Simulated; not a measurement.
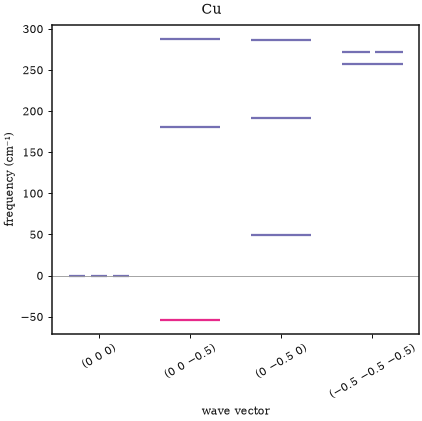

The figure shows the phonon frequencies at several wave vectors (in fractions of the reciprocal vectors of the given cell) for Cu, space group I4/mmm (No. 139). Imaginary frequencies are drawn as negative.

Starting cell:
```yaml
crystal:
  lattice:
    - [-1.41575, 1.41575, 1.33702]
    - [1.41575, -1.41575, 1.33702]
    - [1.41575, 1.41575, -1.33702]
  atoms:
    - { symbol: Cu, position: [0.00000, 0.00000, 0.00000] }
```

How it was computed, with an electronic-structure code: harmonic phonon frequencies at the irreducible points of a q mesh with atoms at rest in the given cell, q in fractions of the reciprocal cell vectors, no long-range term at q = 0, imaginary frequencies are negative, the first points where there are many; plane waves with PAW datasets. Level: LDA, no spin polarisation.

wave cutoff 420 eV; k mesh 24×24×24; occupations Fermi–Dirac; smearing width 0.15 eV; volume relative to the relaxed cell 0.98; phonon method linear response; q mesh 2×2×2.

Question: Is the structure dynamically stable by these modes?

Answer: One mode is imaginary at (0 0 −0.5), the softest at 53.6i cm⁻¹, so the structure is dynamically unstable.

Question: Where does the highest mode lie?

Answer: The highest mode among the wave vectors computed lies at 287.2 cm⁻¹, at (0 0 −0.5).

Note: levels loosely converged; metal sensitive to the k mesh; vibrations at or below zero.

The computed values:

```tsv
at	frequency (cm⁻¹)
(0 0 0)	0.0
(0 0 0)	0.0
(0 0 0)	0.0
(0 0 -0.5)	-53.6
(0 0 -0.5)	181.0
(0 0 -0.5)	287.2
(0 -0.5 0)	49.3
(0 -0.5 0)	191.6
(0 -0.5 0)	286.1
(-0.5 -0.5 -0.5)	257.4
(-0.5 -0.5 -0.5)	272.3
(-0.5 -0.5 -0.5)	272.3
```

The LDA phonon run behind this took 4.1 min of wall time on one thread of Intel Xeon Platinum 8488C (Sapphire Rapids), with a peak memory of 1.8 GiB. Command: `dft run input.yaml --threads 1 --pin off --max-ram 3072MiB --backend cpu --events-out ev --progress --plain --runs-dir out`. The host was shared with other jobs. The program was a development build.
